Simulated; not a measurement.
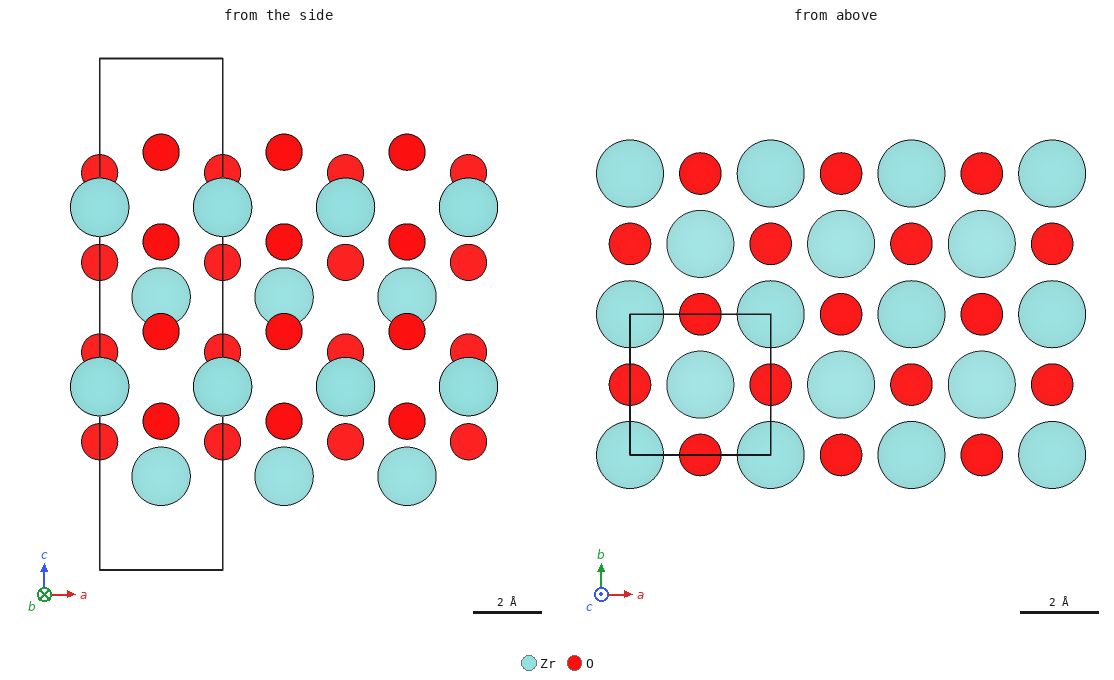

A spheres-only picture of a periodic slab, seen from the side and from above. The surface normal points up in side views; the box is the simulation cell. 3×2 cells are drawn in the plane, with atoms at the edges repeated.

The cell holds 4 Zr, 8 O.

### With which atoms do the two faces end?

The top face ends in O, the bottom face in Zr. The faces differ, so the slab can carry a dipole.

### Read the thickness off the scale bar.

About 10 Å from the lowest to the highest atom, with about 6 Å of vacuum to the next image.

### State the number of planes and their content from above.

Twelve planes: O / O / Zr / O / O / Zr / O / O / Zr / O / O / Zr.

It goes back to a structure as deposited in the Crystallography Open Database. The crystal was then opened or pressed together across a cut. The program was used for an electronic-structure calculation on it.

At this level of theory the run's own cell isn't at rest (forces up to 2.2 eV/Å), so its distances can differ from those at equilibrium, the more so the softer the solid.

Run time: the PBE single point behind this (12 atoms in its input) took 27 s of wall time on 2 threads of Arm Neoverse V2, with a peak memory of 0.58 GiB. Launch command: `dft run input.yaml --threads 2 --pin off --max-ram 5120MiB --backend cpu --events-out ev --progress --plain --runs-dir out`. The host was shared with other jobs. The program was a development build.
